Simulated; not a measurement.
A series of calculations on CuO

## 1. Relaxation

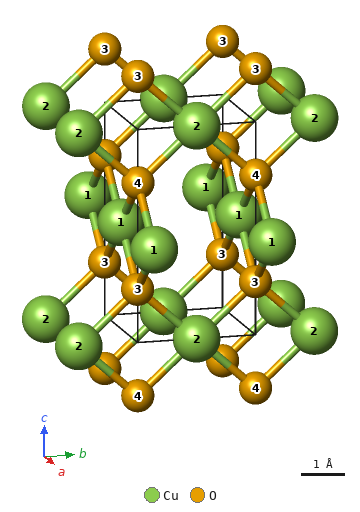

Starting structure of solid CuO (set up in P-1). The picture is a ball-and-stick view of the cell of the calculation, seen slightly off an axis.

Method: DFT PBEsol, scalar-relativistic, plane waves, PAW.

Input
```yaml
crystal:
  lattice:
    - [2.8795009639, 0.0, 0.0]
    - [0.039072758, 2.8792794796, 0.0]
    - [0.0174953863, 0.0172449008, 5.1763391994]
  atoms:
    - { symbol: Cu, position: [0.5, 0.0, 0.5] }
    - { symbol: Cu, position: [0.0, 0.5, 0.0] }
    - { symbol: O, position: [0.00157603, 0.99832822, 0.2501129] }
    - { symbol: O, position: [0.99842397, 0.00167178, 0.7498871] }
basis:
  ecutwfc: 420
kpoints:
  mp_grid: { grid: [14, 14, 8] }
hamiltonian:
  xc: pbesol
scf:
  occupations: { method: gaussian, width: 0.1 }
output:
  forces: true
  stress: true
  eigenvalues: true
relax:
  adjacent_minimum: "off"
  f_tol: 0.005
  max_steps: 80
  cell: { stress_tol: 0.05 }
```

Launched with:
```bash
dft run input.yaml --threads 2 --pin off --max-ram 5120MiB --backend cpu --events-out ev --progress --plain --runs-dir out
```

Where does the relaxation end?

Over 4 accepted moves (6 points after the start) the energy falls by 2.3 meV per atom. Largest force component: 0.009 eV/Å at the start, 0.00013 eV/Å at the end. Pressure: −2.05 GPa at the start and 0.00 GPa at the end. The SCF was repeated twice at an unchanged geometry on a basis and grid sized afresh for the cell, which shifted the energy by 0.2 meV per atom at most. The largest moves relative to the cell, 0.006 Å, are those of O3 and O4. O4 goes roughly along [1 −1 0]. Cu stays in place. The volume changes by −0.6 %, with a = b 2.880 → 2.894 Å (+0.5 %), c 5.176 → 5.092 Å (−1.6 %), α 89.8° → 90.0°, β 89.8° → 90.0°, γ 89.2° → 89.8°. Among the contacts that change: Cu1–O3 1.936 → 1.927 Å. Within 0.06 Å the space group is Cccm at the start and P4_2/mmc at the end; at a tighter tolerance it can be lower.

History of the run:

| step | E − E(0), meV/atom | largest force component, eV/Å | pressure, GPa | volume, Å³/atom | note |
| --- | --- | --- | --- | --- | --- |
| 0 | 0.00 | 0.0090 | -2.05 | 10.729 |  |
| 1 | -1.79 | 0.0061 | -1.11 | 10.703 |  |
| 2 | -2.59 | 0.0006 | 0.61 | 10.618 |  |
| 3 | -2.50 | 0.0007 | -0.01 | 10.664 |  |
| 4 | -2.28 | 0.0006 | -0.04 | 10.664 | same geometry, new basis |
| 5 | -2.29 | 0.0002 | 0.00 | 10.663 |  |
| 6 | -2.28 | 0.0001 | 0.00 | 10.663 | same geometry, new basis |

After the run, drawn alike:

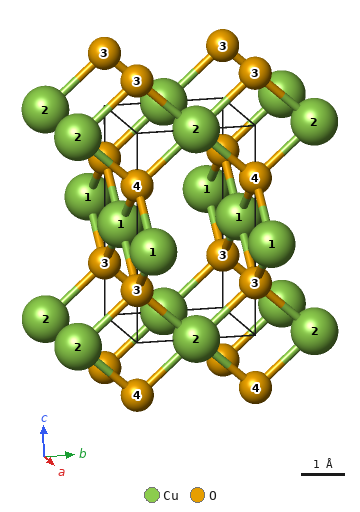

## 2. Scan

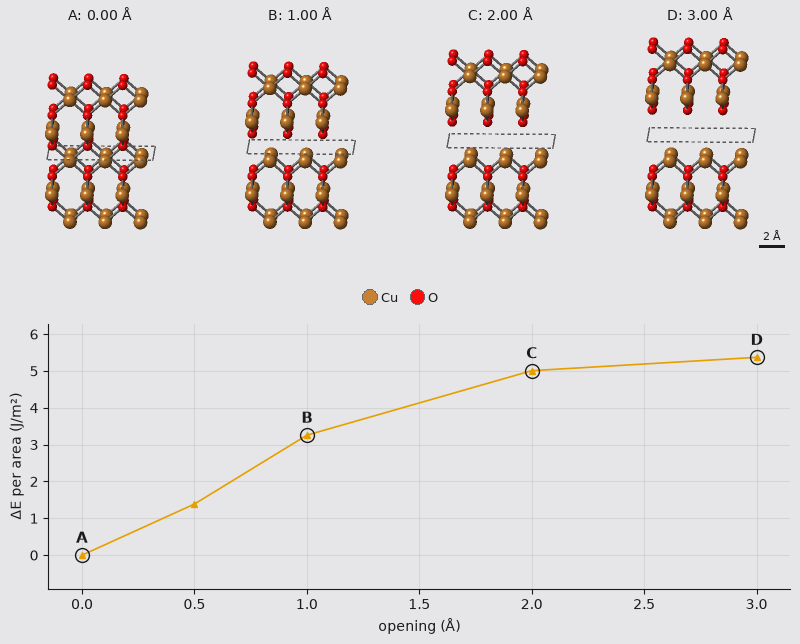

A scan of crystalline CuO (C2/c): the crystal is pulled apart rigidly along the normal of the (0 0 −1) plane of the conventional cell, at a cut between a plane of Cu below and one of O above, 1.27 Å apart. One cut stands in each cell, which starts 10.2 Å high; nothing is relaxed, and the dashed outline marks the cut. The lettered frames are marked on the plot. Style: ball-and-stick. Shown: the layers on both sides of the cut, from the side, nearly along the cut plane.

The calculation used DFT PBEsol, scalar-relativistic, plane waves, PAW. (plane-wave cutoff 420 eV; k-point mesh 16 × 16 × 5; occupations gaussian; smearing width 0.15 eV; no spin polarisation). Energies (free energies at the smearing named) are counted from the relaxed crystal.

> Read off the main features of the energy profile.

At the widest opening, 3.00 Å, the energy has risen by 5.37 J/m², and it is still rising, so the work of separation is somewhat larger. The steepest rise lies between 0.50 Å and 1.00 Å, with a mean traction of about 37 GPa.

## 3. Scan

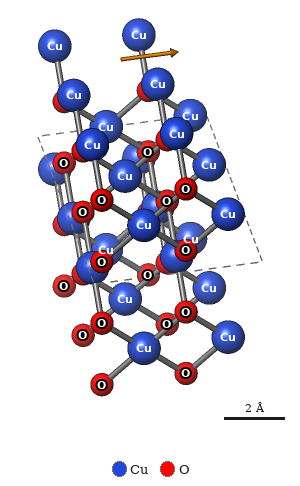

Energy scan for solid CuO (C2/c), in which the crystal above a cut along the (0 0 −1) plane of the conventional cell (between a plane of Cu below and one of O above, 1.27 Å apart) is slid rigidly by fractions of an in-plane lattice vector 2.89 Å long (a generalised stacking fault). One cut stands in each cell, which starts 10.2 Å high; nothing is relaxed, and the dashed outline marks the cut, the arrow on top the direction of slip. The picture shows the perfect crystal around the cut (dashed). Style: ball-and-stick. Shown: the layers on both sides of the cut, obliquely from above.

Method: DFT PBEsol, scalar-relativistic, plane waves, PAW. Set-up: plane-wave cutoff 420 eV; k-point mesh 16 × 16 × 5; occupations gaussian; smearing width 0.15 eV; no spin polarisation. Energies (free energies at the smearing named) are counted from the relaxed crystal.

```
Cu O
1.0
    -2.89402    0.01546    0.00397
    -0.02381   -2.89393    0.00395
     0.02069    0.02047   10.18478
Cu O
4 4
Direct
  0.50000 0.00000 0.25000
  0.50000 0.00000 0.75000
  0.00000 0.50000 0.00000
  0.00000 0.50000 0.50000
  0.99974 0.00026 0.12500
  0.99974 0.00026 0.62500
  0.00026 0.99974 0.37500
  0.00026 0.99974 0.87500
```

Q: What energies does the calculation give (the slip: 0.00, 0.20, 0.40, 0.60, 1.00)?

A:
| slip (fraction of the lattice vector) | γ (mJ/m²) |
| --- | --- |
| 0.00 | 0 |
| 0.20 | 422 |
| 0.40 | 1356 |
| 0.60 | 1358 |
| 1.00 | 0 |

Points that are alike by symmetry were computed once.

The curve starts and ends at zero, since a full lattice vector restores the crystal. Its highest computed point is 1358 mJ/m² at slip 0.60. The points are too sparse to place its extrema closely. Relaxation across the fault would lower the values.

Run times: 7 of the runs behind this (PBEsol single point; inputs of 8 atoms) needed 78 s to 3.9 min of wall time each (median 2.7 min), on 2 threads of Arm Neoverse V2 or Intel Xeon at 2.7 GHz. The hosts were shared, so the times are rough. The program was a development build.
